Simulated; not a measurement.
Consider this structure.

```xyz
30
Lattice="6.5610 0.0000 0.0000 -3.2805 5.6820 0.0000 0.0000 0.0000 17.5700" Properties=species:S:1:pos:R:3 pbc="T T T"
In    3.2805    1.8940    3.3090
In    0.0000    3.7880    5.4760
In    3.2805    1.8940    8.4043
In    0.0000    0.0000    6.2374
S     2.0339    3.7880    7.3208
S    -1.0170    5.5494    7.3208
S    -1.0170    2.0266    7.3208
S     4.5271    0.0000    4.3925
S     4.2975    3.9206    4.3925
S     1.0170    1.7614    4.3925
In    0.0000    3.7880    9.1657
In    0.0000    0.0000   11.3327
In    0.0000    3.7880   14.2610
In    3.2805    1.8940   12.0940
S     2.0339    0.0000   13.1775
S     5.5440    1.7614   13.1775
S     2.2635    3.9206   13.1775
S     1.2466    1.8940   10.2492
S     4.2975    0.1326   10.2492
S     4.2975    3.6554   10.2492
In    0.0000    0.0000   15.0224
In    3.2805    1.8940   17.1893
In    0.0000    0.0000    2.5477
In    0.0000    3.7880    0.3807
S     5.3144    1.8940    1.4642
S     2.2635    3.6554    1.4642
S     2.2635    0.1326    1.4642
S    -2.0339    3.7880   16.1058
S     1.0170    2.0266   16.1058
S     1.0170    5.5494   16.1058
```

Q: What does this file describe?

A: The stoichiometry is In2S3. It is rhombohedral (trigonal R), space group R-3c (No. 167). Type of structure: corundum. One cell contains 12 In, 18 S, 30 atoms in all. Each In atom has six S in a distorted octahedral arrangement at 2.51 to 2.75 Å around it. The neighbours of S are four In at 2.51 to 2.75 Å. The bonds build a three-dimensional framework.

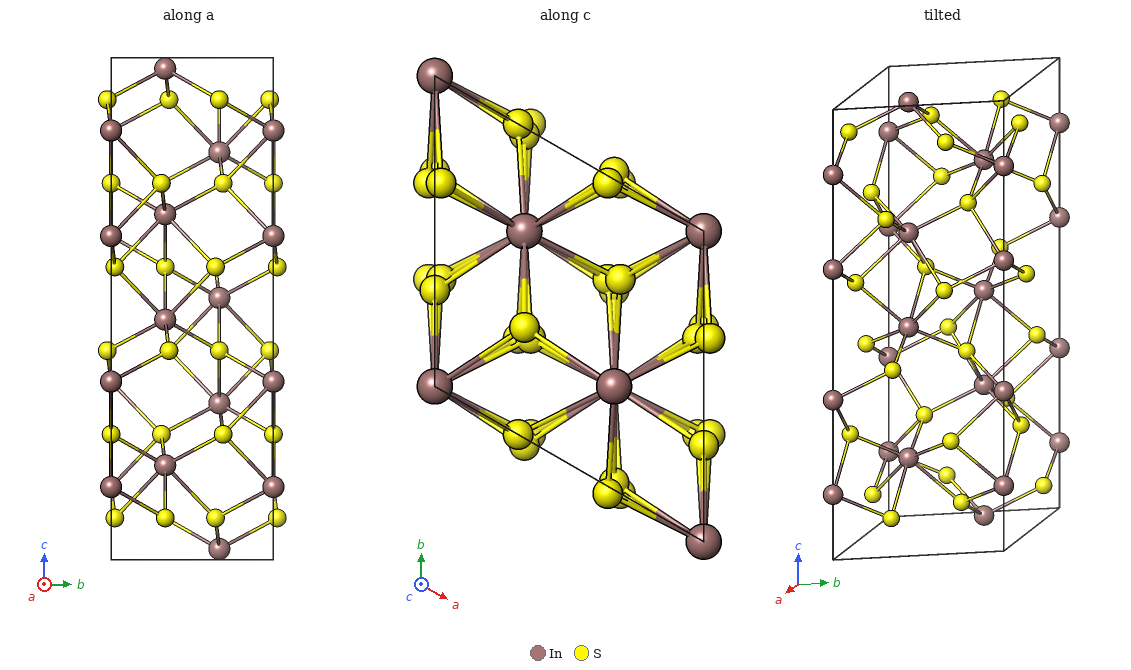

The image is a ball-and-stick drawing of a crystal, viewed along the a axis, along the c axis and slightly off an axis. The frame is the conventional unit cell; atoms at its boundary are shown with their periodic copies.

The initial geometry was a structure as deposited in the Crystallography Open Database. Earlier steps of the study may have refined or changed the cell and positions. It was run through an electronic-structure code as a DFT input.

At this level of theory the cell isn't at rest (force components up to 0.7 eV/Å), so its distances can differ from those at equilibrium, the more so the softer the solid.

Run time: a run of the PBE single point behind this (10 atoms in its input) took 1.8 s of wall time on 2 threads of Arm Neoverse V2, with a peak memory of 0.5 GiB. The command was `dft run input.yaml --threads 2 --pin off --max-ram 5120MiB --backend cpu --events-out ev --progress --plain --runs-dir out`. The host was shared with other jobs. The program was a development build.
